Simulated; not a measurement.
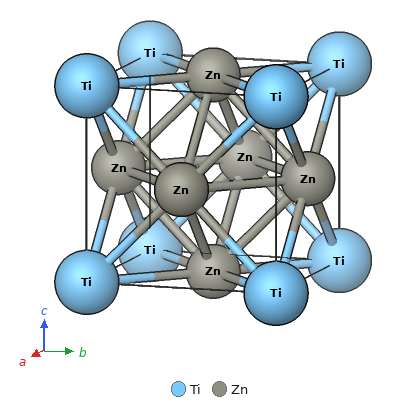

Structure drawing (ball-and-stick), viewed slightly off an axis. The conventional unit cell is drawn as a box. Cell: a = 3.88 Å, b = 3.88 Å, c = 3.88 Å, α = 90.00°, β = 90.00°, γ = 90.00°.

It goes back to a structure as deposited in the Crystallography Open Database. Earlier steps of the study, as a rule a relaxation of our own, may have changed the cell and positions, so they can lie some per cent off the listed ones. The program was used for an electronic-structure calculation on it.

Explain the picture.

Answer. The material is TiZn3. Space group Pm-3m (No. 221), lattice primitive cubic. The prototype is Cu₃Au (L1₂) type. In the cell are 1 Ti, 3 Zn, which makes 1 formula unit. Each Ti is bonded to twelve Zn in a cuboctahedral arrangement at about 2.7 Å. The Zn atoms are each bonded to eight Zn and four Ti in a cuboctahedral arrangement (about 2.7 Å to Zn, 2.7 Å to Ti). The bonds build a three-dimensional framework.

The calculation used DFT r2SCAN, scalar-relativistic, plane waves, PAW, with plane waves up to 500 eV, a 10×10×10 sampling of the Brillouin zone, Gaussian smearing of 0.1 eV, no spin polarisation.

What is the electronic character?

Answer. A metal: bands cross the Fermi level.

What does a Bader analysis give?

Answer. Ti +1.25 e; Zn -0.42 e.

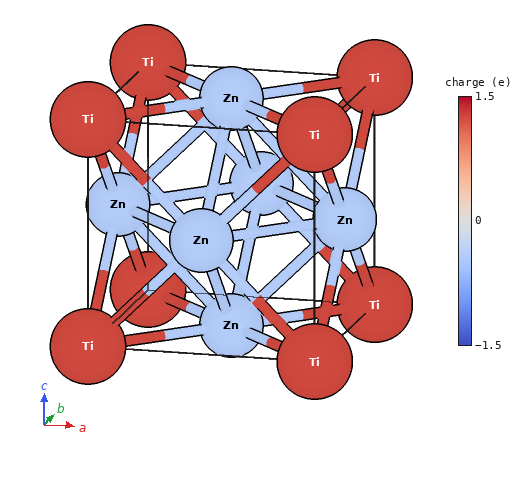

The atoms coloured by those charges. The run's cell of 4 atoms is drawn.

Does this geometry sit at a stationary point of the energy?

Answer. Yes. All forces vanish to within 0.01 eV/Å. The pressure is 0.0 GPa, close to zero.

A run of the r2SCAN single point behind this (4 atoms in its input) took 63 s of wall time on one thread of Intel Xeon Platinum 8259CL (Skylake/Cascade Lake). Command: `dft run input.yaml --threads 1 --pin off --max-ram 2560MiB --backend cpu --events-out ev --progress --plain --runs-dir out`. The host was shared, so the time is rough. The program was a development build.
